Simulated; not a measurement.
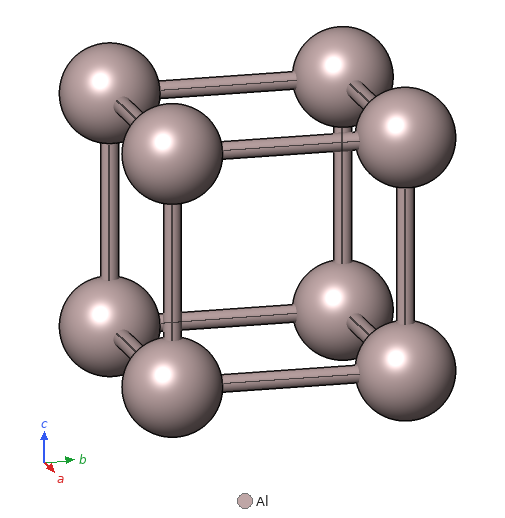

We look at a ball-and-stick model of the crystal slightly off an axis. The conventional unit cell is drawn as a box.

The box has a = 2.53 Å, b = 2.53 Å, c = 2.53 Å, α = 90.00°, β = 90.00°, γ = 90.00°.

### Give the number of atoms in the outlined cell.

1 (aluminium), counting shared atoms by their share.

### What space-group symmetry does the structure have?

Pm-3m (No. 221), with Al on 1a.

### Identify the structure type.

Simple cubic (α-Po type).

### Is the bonded network molecular, chain-like, layered or three-dimensional?

The bonds build a three-dimensional framework.

The structure comes from a structure listed in the Materials Project. The cell was then strained or its atoms displaced on purpose. It went into a calculation with the program.

At this level of theory the run's own cell isn't at rest (compressed, at 19 GPa), so its distances can differ from those at equilibrium, the more so the softer the solid.

A run of the PBEsol single point behind this took 3 s of wall time on one thread of Intel Xeon at 2.7 GHz, with a peak memory of 0.34 GiB. The host was shared, so the time is rough. The program was a development build.
